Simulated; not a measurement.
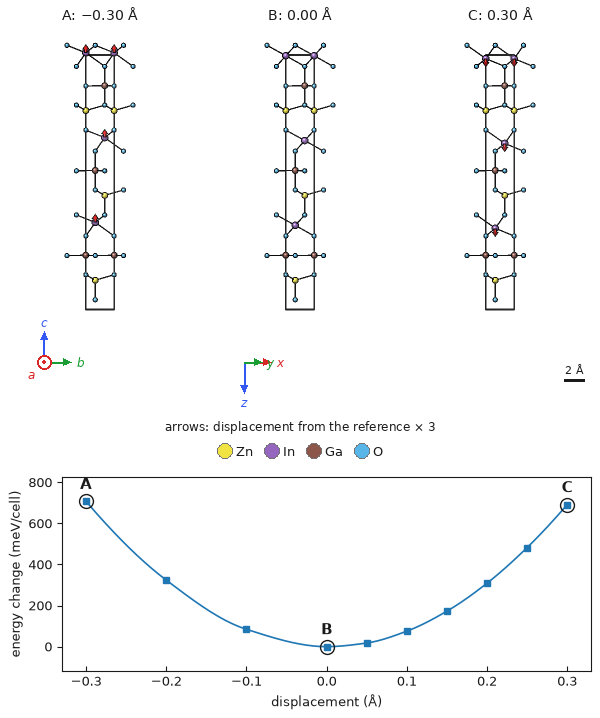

Crystalline ZnInGaO4 (R3m): the In atom (one in each cell of 7 atoms) is moved along Cartesian [0 0 1], all else fixed. The lettered frames are marked on the plot. Style: ball-and-stick. Shown: the conventional cell (3 times the calculation's cell), along the a axis. Red arrows: displacements from the reference. Lengths and directions refer to the drawn axes.

These are results of an electronic-structure code, DFT PBE, scalar-relativistic, plane waves, PAW, not measurements. (plane-wave cutoff 420 eV; k-point mesh 12 × 12 × 12; occupations gaussian; smearing width 0.05 eV; no spin polarisation). Energies (free energies at the smearing named) are counted from the cell as listed in its source, which wasn't relaxed.

Describe the profile.

Of the computed points the lowest is at the displacement 0.00 Å, 0 meV/cell. The end points stand at 707 meV/cell (−0.30 Å) and 692 meV/cell (0.30 Å). A fit over the points gives a curvature at zero of about 16 eV/Å². The well is nearly symmetric. The distortion keeps the space group R3m.

Cost: 10 of the runs behind this (PBE single point; inputs of 7 atoms) took 13 to 50 s of wall time each (median 15 s), on 2 threads of Intel Xeon 6975P-C (Granite Rapids) or Intel Xeon at 2.5 GHz (Skylake/Cascade Lake). The hosts were shared with other jobs. The program was a development build.
